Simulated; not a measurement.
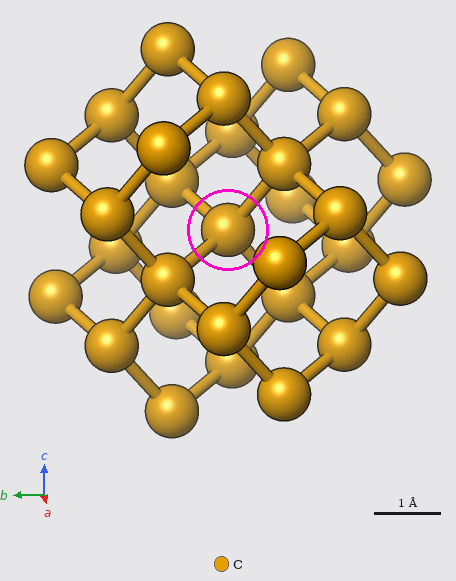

Perfect C. Style: ball-and-stick. Shown: the atoms within 3.3 Å of one point, from a free direction.

Theory: DFT, PBE, plane-wave PAW, default files, scalar-relativistic. Set-up: plane-wave cutoff 420 eV; k-point mesh 3 × 3 × 3; occupations fermi dirac; smearing width 0.01 eV; collinear spin. The axes drawn are those of the host's conventional cell.

A carbon atom is replaced by gallium at the ringed place, in charge state 0. The supercell has 54 sites, and the atoms are relaxed at the host's cell.

> How do the neighbours respond?

In the host the C atom has 4 C at 1.54 Å; the Ga atom ends with 4 C at 1.78 Å. Of the host's atoms, a carbon atom moves furthest from its site, by 0.23 Å. The cell's net moment is 0.41 μB.

The relaxed defect, seen from the same direction:

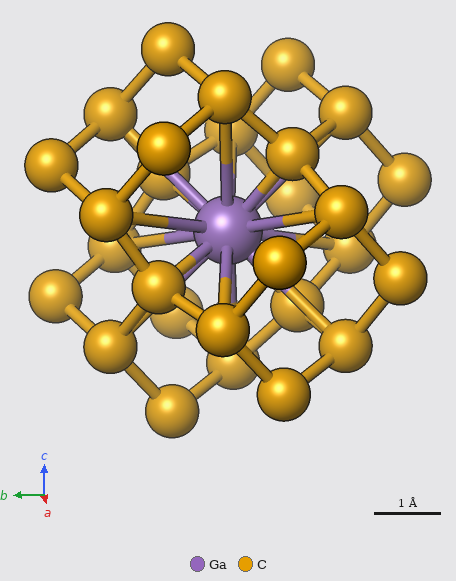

Limits of the set-up: the periodic images lie only 7.6 Å apart, so the values are limited by the cell's size.

A run of the calculation behind this (54 atoms in its input) took 13 min of wall time on 4 threads of Arm Neoverse N1, with a peak memory of 2.1 GiB. The machine was shared, and the program was a development build.
